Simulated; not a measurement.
Structure data:

```
Ni Hg
1.0
     2.90220    0.00000    0.00000
     0.00000    2.90220    0.00000
     0.00000    0.00000    3.05393
Ni Hg
1 1
Direct
  0.50000 0.50000 0.50000
  0.00000 0.00000 0.00000
```

> Say what kind of structure these coordinates give.

The formula is NiHg. It takes space group P4/mmm (No. 123) on a primitive tetragonal lattice. Cell content 1 Ni, 1 Hg; Z = 1. The coordination, counted out to bonding distance, is Ni 12 and Hg 12.

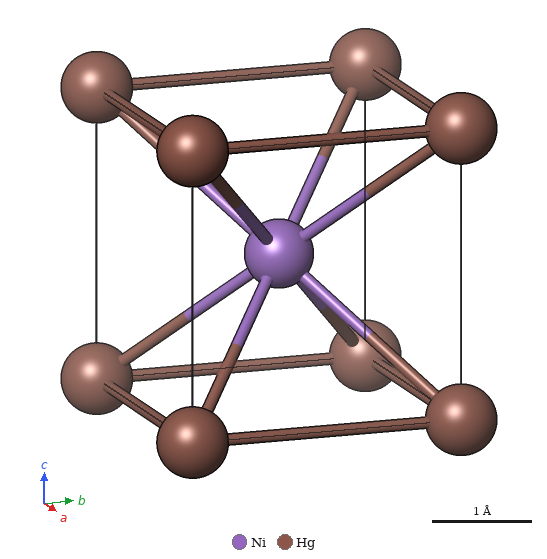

An orthographic ball-and-stick view of the structure, slightly off an axis. The edges of the conventional unit cell are marked.

Provenance: a structure as deposited in the Crystallography Open Database. The cell was then strained or its atoms displaced on purpose. The program was used for an electronic-structure calculation on it.

At this level of theory the cell isn't at rest (compressed, at 34 GPa), so its distances can differ from those at equilibrium, the more so the softer the solid.

The run behind this (2 atoms in its input) took 17 s of wall time on one thread of Arm Neoverse V1, with a peak memory of 0.46 GiB. The host was shared, so the time is rough. The program was a development build.
